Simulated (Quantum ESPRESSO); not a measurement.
## Electronic-structure run of InGaAs₂ (part 1 of 2)

InGaAs₂ (4 atoms in the cell), computed with Kohn-Sham DFT of a periodic cell, r2SCAN, SG15 PBE 1.2, no spin polarisation (Quantum ESPRESSO 7.5).

The structure derives from a Materials Project entry.

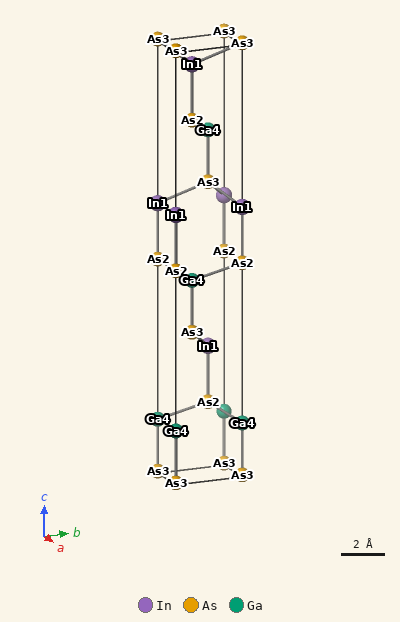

Fig. 1: The structure as given in the input (ball-and-stick view of the cell 3 times as large as that of the calculation, set on its symmetry axes, seen slightly off an axis; atoms are numbered from 1 in the order of the input). Near neighbours in the crystal (not all of them lie inside the picture): In has 4 As at 2.62 to 2.68 Å; As has 3 Ga at 2.56 Å and 1 In at 2.68 Å; As has 1 Ga at 2.48 Å and 3 In at 2.62 Å; Ga has 4 As at 2.48 to 2.56 Å.

**Input**
```
&CONTROL
  calculation = 'scf'
  prefix = 'pwscf'
  outdir = './tmp'
  pseudo_dir = './pseudo'
  tprnfor = .true.
  tstress = .true.
  disk_io = 'low'
/
&SYSTEM
  ibrav = 0
  celldm(1) = 8
  nat = 4
  ntyp = 3
  ecutwfc = 88
  nbnd = 26
  input_dft = 'r2scan'
  occupations = 'smearing'
  smearing = 'fd'
  degauss = 0.00367493
  nosym = .true.
/
&ELECTRONS
  conv_thr = 1d-08
  electron_maxstep = 120
  mixing_beta = 0.5
/
ATOMIC_SPECIES
In   114.8180 In_ONCV_PBE-1.2.upf
As    74.9216 As_ONCV_PBE-1.2.upf
Ga    69.7230 Ga_ONCV_PBE-1.2.upf
CELL_PARAMETERS alat
  0.4994581662190   0.2883623067207   1.6300093926770
 -0.4994581662190   0.2883623067207   1.6300093926770
  0.0000000000000  -0.5767246134177   1.6300093926770
ATOMIC_POSITIONS crystal
In     0.6248580000    0.6248580000    0.6248580000
As     0.4956040000    0.4956040000    0.4956040000
As     0.0047500000    0.0047500000    0.0047500000
Ga     0.1247890000    0.1247890000    0.1247890000
K_POINTS automatic
4 4 4 0 0 0
```

**File bands.in**
```
&CONTROL
  calculation = 'bands'
  prefix = 'pwscf'
  outdir = './tmp'
  pseudo_dir = './pseudo'
  disk_io = 'low'
  verbosity = 'high'
/
&SYSTEM
  ibrav = 0
  celldm(1) = 8
  nat = 4
  ntyp = 3
  ecutwfc = 88
  nbnd = 26
  input_dft = 'r2scan'
  occupations = 'smearing'
  smearing = 'fd'
  degauss = 0.00367493
  nosym = .true.
/
&ELECTRONS
  conv_thr = 1d-08
  electron_maxstep = 120
  mixing_beta = 0.5
  diago_full_acc = .true.
  startingwfc = 'random'
/
ATOMIC_SPECIES
In   114.8180 In_ONCV_PBE-1.2.upf
As    74.9216 As_ONCV_PBE-1.2.upf
Ga    69.7230 Ga_ONCV_PBE-1.2.upf
CELL_PARAMETERS alat
  0.4994581662190   0.2883623067207   1.6300093926770
 -0.4994581662190   0.2883623067207   1.6300093926770
  0.0000000000000  -0.5767246134177   1.6300093926770
ATOMIC_POSITIONS crystal
In     0.6248580000    0.6248580000    0.6248580000
As     0.4956040000    0.4956040000    0.4956040000
As     0.0047500000    0.0047500000    0.0047500000
Ga     0.1247890000    0.1247890000    0.1247890000
K_POINTS crystal
60
 0.0000000000  0.0000000000  0.0000000000 1
 0.0625000000  0.0000000000  0.0000000000 1
 0.1250000000  0.0000000000  0.0000000000 1
 0.1875000000  0.0000000000  0.0000000000 1
 0.2500000000  0.0000000000  0.0000000000 1
 0.3125000000  0.0000000000  0.0000000000 1
 0.3750000000  0.0000000000  0.0000000000 1
 0.4375000000  0.0000000000  0.0000000000 1
 0.5000000000  0.0000000000  0.0000000000 1
 0.5000000000  0.0375062096 -0.0375062096 1
 0.5000000000  0.0750124191 -0.0750124191 1
 0.5000000000  0.1125186287 -0.1125186287 1
 0.5000000000  0.1500248383 -0.1500248383 1
 0.5000000000  0.1875310479 -0.1875310479 1
 0.8124689521  0.5000000000  0.1875310479 1
 0.7777501797  0.5000000000  0.2222498203 1
 0.7430314072  0.5000000000  0.2569685928 1
 0.7083126348  0.5000000000  0.2916873652 1
 0.6735938623  0.5000000000  0.3264061377 1
 0.6388750898  0.5000000000  0.3611249102 1
 0.6041563174  0.5000000000  0.3958436826 1
 0.5694375449  0.5000000000  0.4305624551 1
 0.5347187725  0.5000000000  0.4652812275 1
 0.5000000000  0.5000000000  0.5000000000 1
 0.3750000000  0.3750000000  0.3750000000 1
 0.2500000000  0.2500000000  0.2500000000 1
 0.1250000000  0.1250000000  0.1250000000 1
 0.0000000000  0.0000000000  0.0000000000 1
 0.0312514113  0.0000000000 -0.0312514113 1
 0.0625028225  0.0000000000 -0.0625028225 1
 0.0937542338  0.0000000000 -0.0937542338 1
 0.1250056451  0.0000000000 -0.1250056451 1
 0.1562570563  0.0000000000 -0.1562570563 1
 0.1875084676  0.0000000000 -0.1875084676 1
 0.2187598789  0.0000000000 -0.2187598789 1
 0.2500112901  0.0000000000 -0.2500112901 1
 0.2812627014  0.0000000000 -0.2812627014 1
 0.3125141127  0.0000000000 -0.3125141127 1
 0.3437655239  0.0000000000 -0.3437655239 1
 0.6562344761  0.3437655239  0.0000000000 1
 0.6249875809  0.3750124191  0.0000000000 1
 0.5937406856  0.4062593144  0.0000000000 1
 0.5624937904  0.4375062096  0.0000000000 1
 0.5312468952  0.4687531048  0.0000000000 1
 0.5000000000  0.5000000000  0.0000000000 1
 0.6562344761  0.6562344761  0.1875310479 1
 0.6406110285  0.6406110285  0.2187779431 1
 0.6249875809  0.6249875809  0.2500248383 1
 0.6093641332  0.6093641332  0.2812717335 1
 0.5937406856  0.5937406856  0.3125186287 1
 0.5781172380  0.5781172380  0.3437655239 1
 0.5624937904  0.5624937904  0.3750124191 1
 0.5468703428  0.5468703428  0.4062593144 1
 0.5312468952  0.5312468952  0.4375062096 1
 0.5156234476  0.5156234476  0.4687531048 1
 0.5000000000  0.5000000000  0.5000000000 1
 0.5000000000  0.0000000000  0.0000000000 1
 0.6041563174  0.1145885080  0.1145885080 1
 0.7083126348  0.2291770160  0.2291770160 1
 0.8124689521  0.3437655239  0.3437655239 1
```

Hardware: 4 threads of Intel Xeon (Granite Rapids), 64 GiB of memory available, shared host.

Launch command:
```bash
OMP_NUM_THREADS=1 mpirun -n 4 pw.x -nk 2 -in pw.in > pw.out
OMP_NUM_THREADS=1 mpirun -n 4 pw.x -nk 4 -in bands.in > bands.out
```

**Log**
```
This program is part of the open-source Quantum ESPRESSO suite
     for quantum simulation of materials; please cite
         "P. Giannozzi et al., J. Phys.:Condens. Matter 21 395502 (2009);
         "P. Giannozzi et al., J. Phys.:Condens. Matter 29 465901 (2017);
         "P. Giannozzi et al., J. Chem. Phys. 152 154105 (2020);
          URL
     in publications or presentations arising from this work. More details at

     IMPORTANT: XC functional enforced from input :
     Exchange-correlation= R2SCAN
                           (   0   0   0   0   0 497 498)
     Any further DFT definition will be discarded
     Please, verify this is what you really want

     K-points division:     npool     =       2
     Subspace diagonalization in iterative solution of the eigenvalue problem:
     a serial algorithm will be used

     --------------------
     sticks:   dense  smooth     PW     G-vecs:    dense   smooth      PW
     Min        1482    1482    427                40088    40088    6227
     Max        1483    1483    428                40089    40089    6228
     Sum        2965    2965    855                80177    80177   12455

     Using Slab Decomposition

     bravais-lattice index     =            0
     lattice parameter (alat)  =       8.0000  a.u.
     unit-cell volume          =     721.1887 (a.u.)^3
     number of atoms/cell      =            4
     number of atomic types    =            3
     number of electrons       =        36.00
     number of Kohn-Sham states=           26
     kinetic-energy cutoff     =      88.0000  Ry
     charge density cutoff     =     352.0000  Ry
     scf convergence threshold =      1.0E-08
     mixing beta               =       0.5000
     number of iterations used =            8  plain     mixing
     Exchange-correlation= R2SCAN
                           (   0   0   0   0   0 497 498)

     celldm(1)=   8.000000  celldm(2)=   0.000000  celldm(3)=   0.000000
     celldm(4)=   0.000000  celldm(5)=   0.000000  celldm(6)=   0.000000

     crystal axes: (cart. coord. in units of alat)
               a(1) = (   0.499458   0.288362   1.630009 )
               a(2) = (  -0.499458   0.288362   1.630009 )
               a(3) = (   0.000000  -0.576725   1.630009 )

     reciprocal axes: (cart. coord. in units 2 pi/alat)
               b(1) = (  1.001085  0.577977  0.204498 )
               b(2) = ( -1.001085  0.577977  0.204498 )
               b(3) = (  0.000000 -1.155953  0.204498 )

     PseudoPot. # 1 for In read from file:
     In_ONCV_PBE-1.2.upf
     Pseudo is Norm-conserving, Zval = 13.0
     Generated using ONCVPSP code by D. R. Hamann
     Using radial grid of  602 points,  6 beta functions with:
                l(1) =   0
                l(2) =   0
                l(3) =   1
                l(4) =   1
                l(5) =   2
                l(6) =   2

     PseudoPot. # 2 for As read from file:
     As_ONCV_PBE-1.2.upf
     Pseudo is Norm-conserving, Zval =  5.0
     Generated using ONCVPSP code by D. R. Hamann
     Using radial grid of  602 points,  6 beta functions with:
                l(1) =   0
                l(2) =   0
                l(3) =   1
                l(4) =   1
                l(5) =   2
                l(6) =   2

     PseudoPot. # 3 for Ga read from file:
     Ga_ONCV_PBE-1.2.upf
     Pseudo is Norm-conserving, Zval = 13.0
     Generated using ONCVPSP code by D. R. Hamann
     Using radial grid of  602 points,  6 beta functions with:
                l(1) =   0
                l(2) =   0
                l(3) =   1
                l(4) =   1
                l(5) =   2
                l(6) =   2

     atomic species   valence    mass     pseudopotential
     In               13.00   114.81800     In( 1.00)
     As                5.00    74.92160     As( 1.00)
     Ga               13.00    69.72300     Ga( 1.00)

     No symmetry found

   Cartesian axes

     site n.     atom                  positions (alat units)
         1        In     tau(   1) = (   0.0000000   0.0000000   3.0555732  )
         2        As     tau(   2) = (   0.0000000   0.0000000   2.4235175  )
         3        As     tau(   3) = (   0.0000000   0.0000000   0.0232276  )
         4        Ga     tau(   4) = (   0.0000000   0.0000000   0.6102217  )

     number of k points=    36  Fermi-Dirac smearing, width (Ry)=  0.0037
                       cart. coord. in units 2pi/alat
        k(    1) = (   0.0000000   0.0000000   0.0000000), wk =   0.0312500
        k(    2) = (   0.0000000  -0.2889883   0.0511244), wk =   0.0625000
        k(    3) = (  -0.0000000   0.5779766  -0.1022489), wk =   0.0312500
        k(    4) = (  -0.2502712   0.1444942   0.0511244), wk =   0.0625000
        k(    5) = (  -0.2502712  -0.1444942   0.1022489), wk =   0.0625000
        k(    6) = (  -0.2502712   0.7224708  -0.0511244), wk =   0.0625000
        k(    7) = (  -0.2502712   0.4334825  -0.0000000), wk =   0.0625000
        k(    8) = (   0.5005424  -0.2889883  -0.1022489), wk =   0.0312500
        k(    9) = (   0.5005424  -0.5779766  -0.0511244), wk =   0.0625000
        k(   10) = (   0.5005424   0.2889883  -0.2044978), wk =   0.0312500
        k(   11) = (   0.2502712   0.1444942   0.0511244), wk =   0.0625000
        k(   12) = (   0.2502712  -0.1444942   0.1022489), wk =   0.0625000
        k(   13) = (   0.2502712   0.7224708  -0.0511244), wk =   0.0625000
        k(   14) = (   0.2502712   0.4334825  -0.0000000), wk =   0.0625000
        k(   15) = (   0.0000000   0.2889883   0.1022489), wk =   0.0625000
        k(   16) = (   0.0000000   0.0000000   0.1533733), wk =   0.0625000
        k(   17) = (  -0.0000000   0.8669649  -0.0000000), wk =   0.0625000
        k(   18) = (  -0.0000000   0.5779766   0.0511244), wk =   0.0625000
        k(   19) = (   0.7508136  -0.1444942  -0.0511244), wk =   0.0625000
        k(   20) = (   0.7508136  -0.4334825   0.0000000), wk =   0.0625000
        k(   21) = (   0.7508136   0.4334825  -0.1533733), wk =   0.0625000
        k(   22) = (   0.7508136   0.1444942  -0.1022489), wk =   0.0625000
        k(   23) = (   0.5005424   0.0000000   0.0000000), wk =   0.0625000
        k(   24) = (   0.5005424  -0.2889883   0.0511244), wk =   0.0625000
        k(   25) = (   0.5005424   0.5779766  -0.1022489), wk =   0.0625000
        k(   26) = (   0.5005424   0.2889883  -0.0511244), wk =   0.0625000
        k(   27) = (  -0.5005424  -0.2889883  -0.1022489), wk =   0.0312500
        k(   28) = (  -0.5005424  -0.5779766  -0.0511244), wk =   0.0625000
        k(   29) = (  -0.5005424   0.2889883  -0.2044978), wk =   0.0312500
        k(   30) = (  -0.7508136  -0.1444942  -0.0511244), wk =   0.0625000
        k(   31) = (  -0.7508136  -0.4334825   0.0000000), wk =   0.0625000
        k(   32) = (  -0.7508136   0.4334825  -0.1533733), wk =   0.0625000
        k(   33) = (  -0.7508136   0.1444942  -0.1022489), wk =   0.0625000
        k(   34) = (   0.0000000  -0.5779766  -0.2044978), wk =   0.0312500
        k(   35) = (   0.0000000  -0.8669649  -0.1533733), wk =   0.0625000
        k(   36) = (  -0.0000000   0.0000000  -0.3067467), wk =   0.0312500

     Dense  grid:    80177 G-vectors     FFT dimensions: (  90,  90,  90)

     WARNING: libxc functional with ID  497 depends
      on external parameters: check the user_guide of
      QE if you need to modify them or to check their
      default values.

     WARNING: libxc functional with ID  498 depends
      on external parameters: check the user_guide of
      QE if you need to modify them or to check their
      default values.

     Initial potential from superposition of free atoms

     starting charge      35.7557, renormalised to      36.0000
     Starting wfcs are random

     Self-consistent Calculation

     iteration #  1     ecut=    88.00 Ry     beta= 0.50
     Davidson diagonalization with overlap
     ethr =  1.00E-02,  avg # of iterations = 12.4

     total energy              =    -259.06899171 Ry
     estimated scf accuracy    <     193.42464807 Ry

     iteration #  2     ecut=    88.00 Ry     beta= 0.50
     Davidson diagonalization with overlap
     ethr =  1.00E-02,  avg # of iterations =  1.0

     total energy              =    -259.31860426 Ry
     estimated scf accuracy    <      63.34432828 Ry

     iteration #  3     ecut=    88.00 Ry     beta= 0.50
     Davidson diagonalization with overlap
     ethr =  1.00E-02,  avg # of iterations =  1.0

     total energy              =    -259.32859385 Ry
     estimated scf accuracy    <       1.43544633 Ry

     iteration #  4     ecut=    88.00 Ry     beta= 0.50
     Davidson diagonalization with overlap
     ethr =  3.99E-03,  avg # of iterations =  1.0

     total energy              =    -259.33443993 Ry
     estimated scf accuracy    <       0.00920973 Ry

     iteration #  5     ecut=    88.00 Ry     beta= 0.50
     Davidson diagonalization with overlap
     ethr =  2.56E-05,  avg # of iterations =  2.9

     total energy              =    -259.33566604 Ry
     estimated scf accuracy    <       0.00564010 Ry

     iteration #  6     ecut=    88.00 Ry     beta= 0.50
     Davidson diagonalization with overlap
     ethr =  1.57E-05,  avg # of iterations =  1.0

     total energy              =    -259.33571020 Ry
     estimated scf accuracy    <       0.00003693 Ry

     iteration #  7     ecut=    88.00 Ry     beta= 0.50
     Davidson diagonalization with overlap
     ethr =  1.03E-07,  avg # of iterations =  5.2

     total energy              =    -259.33572126 Ry
     estimated scf accuracy    <       0.00002501 Ry

     iteration #  8     ecut=    88.00 Ry     beta= 0.50
     Davidson diagonalization with overlap
     ethr =  6.95E-08,  avg # of iterations =  1.0

     total energy              =    -259.33572170 Ry
     estimated scf accuracy    <       0.00000088 Ry

     iteration #  9     ecut=    88.00 Ry     beta= 0.50
     Davidson diagonalization with overlap
     ethr =  2.45E-09,  avg # of iterations =  1.9

     total energy              =    -259.33572178 Ry
     estimated scf accuracy    <       0.00000018 Ry

     iteration # 10     ecut=    88.00 Ry     beta= 0.50
     Davidson diagonalization with overlap
     ethr =  5.07E-10,  avg # of iterations =  1.0

     total energy              =    -259.33572179 Ry
     estimated scf accuracy    <       0.00000008 Ry

     iteration # 11     ecut=    88.00 Ry     beta= 0.50
     Davidson diagonalization with overlap
     ethr =  2.19E-10,  avg # of iterations =  1.0

     total energy              =    -259.33572179 Ry
     estimated scf accuracy    <       0.00000002 Ry

     iteration # 12     ecut=    88.00 Ry     beta= 0.50
     Davidson diagonalization with overlap
     ethr =  5.83E-11,  avg # of iterations =  1.0

     End of self-consistent calculation

          k = 0.0000 0.0000 0.0000 ( 10017 PWs)   bands (ev):

    -8.3784  -8.2988  -8.2988  -8.2468  -8.2468  -7.9938  -7.9133  -7.9133
    -7.7816  -7.7816  -6.2411  -4.6702   0.0278   5.1551   5.1551   5.7710
     6.2273   6.3284   6.3284   7.2707  10.1518  10.1518  10.2252  11.2220
    11.2220  13.7445
```

Timing: the r2SCAN band structure behind this (4 atoms in its input) took 13 min on 4 MPI ranks of Intel Xeon 6975P-C (Granite Rapids). The machine was shared, so the time is rough.
